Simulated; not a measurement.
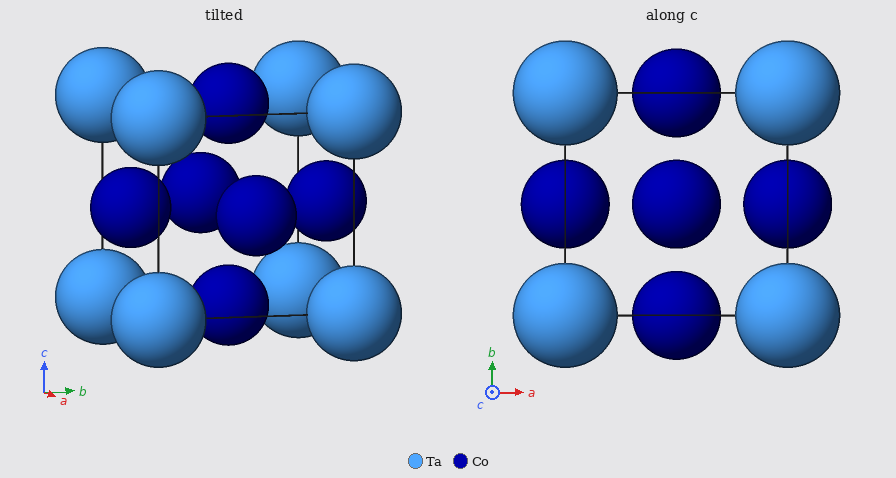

An orthographic spheres-only view of the structure, slightly off an axis and along the c axis. Atoms at the boundary of the conventional unit cell (the box) are drawn once for each face, edge or corner they touch.

TaCo₃, Cu₃Au (L1₂) type, space group Pm-3m (No. 221), a = 3.635 Å, b = 3.635 Å, c = 3.635 Å, α = 90.00°, β = 90.00°, γ = 90.00°. It goes back to a structure as deposited in the Crystallography Open Database. Earlier steps of the study may have refined or changed the cell and positions. It went into a calculation with the program.

This one geometry was computed with an electronic-structure code (DFT, plane waves, PAW) at three levels of theory: PBE with spin-orbit coupling, r2SCAN and PBE.

> Which level gives the highest pressure at this volume, and what does that say about its equilibrium volume?

Highest: PBE with spin-orbit coupling (-0.2 GPa) and PBE (0.0 GPa), which points to the largest equilibrium volume. Lowest, with the smallest volume: r2SCAN (-7.4 GPa). Levels within 0.5 GPa of each other can't be told apart.

> How does the band gap change with the level of theory?

All levels give a metal.

> Collect the results in a table.

| level | cutoff (eV) | k-mesh of the run's cell | gap (eV) | pressure (GPa) |
| --- | --- | --- | --- | --- |
| PBE with spin-orbit coupling | 420 | 12×12×12 | metal | -0.2 |
| r2SCAN | 500 | 12×12×12 | metal | -7.4 |
| PBE | 420 | 12×12×12 | metal | 0.0 |

Gaps are taken on the k-mesh, the band path or extra points of each run.

Wall time of the runs with 4 atoms in the input: PBE single point, 48 s; r2SCAN single point, 81 s; PBE single point with spin-orbit coupling, 2.7 min. They ran on one thread of Arm Neoverse V2. Launch command: `dft run input.yaml --threads 1 --pin off --max-ram 2560MiB --backend cpu --events-out ev --progress --plain --runs-dir out`. The times give a sense of scale, and aren't a controlled comparison. The hosts were shared with other jobs. The program was a development build.
